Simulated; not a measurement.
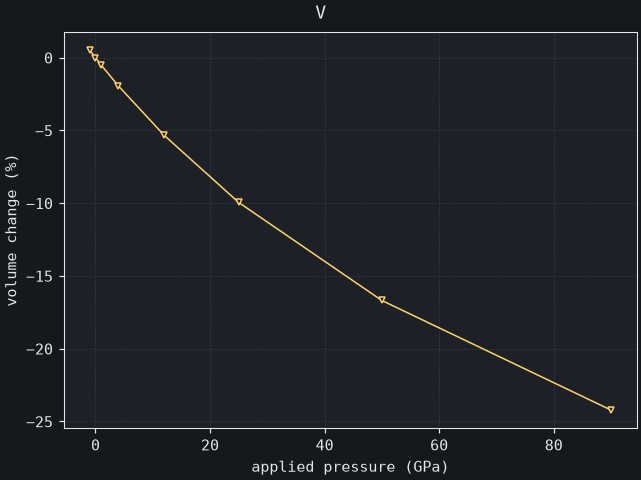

How it was computed, with an electronic-structure code: volume, enthalpy and cell of a crystal along a series of hydrostatic pressures at zero temperature, keeping its symmetry; changes are against the given cell; the k mesh follows the cell and the gap; plane waves with PAW datasets, Γ-centred k mesh. Level: PBEsol, no spin polarisation.

- wave cutoff: 420 eV
- occupations: Gaussian
- k mesh at zero pressure: 20×20×20
- smearing width at zero pressure: 0.1 eV

Structure:
```
CELL_PARAMETERS angstrom
-1.47940 1.47940 1.47940
1.47940 -1.47940 1.47940
1.47940 1.47940 -1.47940
ATOMIC_POSITIONS crystal
V 0.00000 0.00000 0.00000
```

Figure. Volume change against applied pressure for V, space group Im-3m (No. 229).

The volume change falls from 0.52 % at applied pressure −1 GPa to −24.22 % at 90 GPa. The solid is metallic at every point.

Caveats: far from the equilibrium volume.

Run times: 8 timed runs behind this took 2.6 to 6.3 s of wall time each (median 4.2 s), on one thread of Intel Xeon 6975P-C (Granite Rapids). For example: PBEsol cell relaxation, 4 s. The hosts were shared with other jobs. The program was a development build.
